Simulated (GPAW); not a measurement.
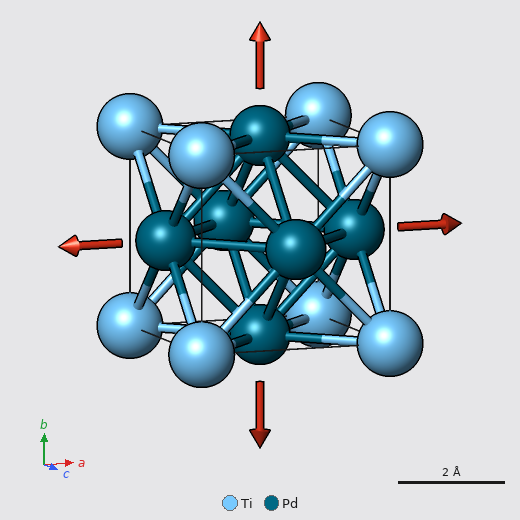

TiPd3, Cu₃Au (L1₂) type, space group Pm-3m (No. 221). The run's cell of 4 atoms is drawn unstrained, with atoms on its boundary repeated; the arrows mark the Cartesian directions x (along a) and y (along b), along which it is stretched or compressed while the other dimension is held. The atoms keep their fractional positions. The cell is a structure as deposited in the Crystallography Open Database.

Alike in all runs: GPAW 26.7.0; functional PBEsol; potentials PAW data sets generated in the run's folder for this functional; cutoff 600 eV; k mesh 7 × 7 × 7 on the run's cell of 4 atoms; occupations fermi-dirac, width 0.05 eV; no spin polarisation; no spin-orbit coupling. Stress is positive in compression, averaged over the directions named.

| strain (%) | ΔE (meV/atom) | stress along x/y (GPa) | stress across, z (GPa) |
| --- | --- | --- | --- |
| −4 | 150.9 | 37.21 | 27.75 |
| −2 | ? | ? | ? |
| −1 | 20.8 | 14.76 | 12.93 |
| 0 | 0.0 | 8.83 | 8.83 |
| +1 | -11.2 | 3.55 | 5.10 |
| +2 | -13.7 | -1.13 | 1.69 |
| +4 | 4.1 | -8.98 | -4.21 |

### Fit the stress along the strain with a parabola, read off its slope at zero strain, and fill in the missing row.

The slope at zero strain is -575 GPa per unit strain, so the clamped-ion biaxial stiffness at fixed height (C11 + C12 in these axes where the plane is isotropic) is about 580 GPa. The fit puts the stress at −2 % at 21.70 GPa. The run gave 21.42 GPa along, 17.43 GPa across and ΔE = 52.2 meV/atom.

### At which strain does the stress along the strained direction vanish?

Near +1.7 %: the cell as given is compressed along it at this level of theory (8.8 GPa), so the energy is least there and not at zero.

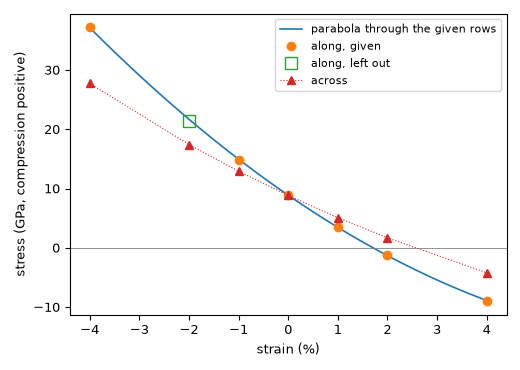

Stress against strain.

Caveat: the density grid can change from cell to cell, which puts small steps into energies and stress; the slope belongs to a cell under 9 GPa of compression, not to the crystal at rest.

Cost: 7 timed runs behind this (PBEsol single point; inputs of 4 atoms) took 68 s to 2.3 min of wall time each (median 2.1 min), on one thread of Arm Neoverse V1. The hosts were shared with other jobs, which can slow a run.
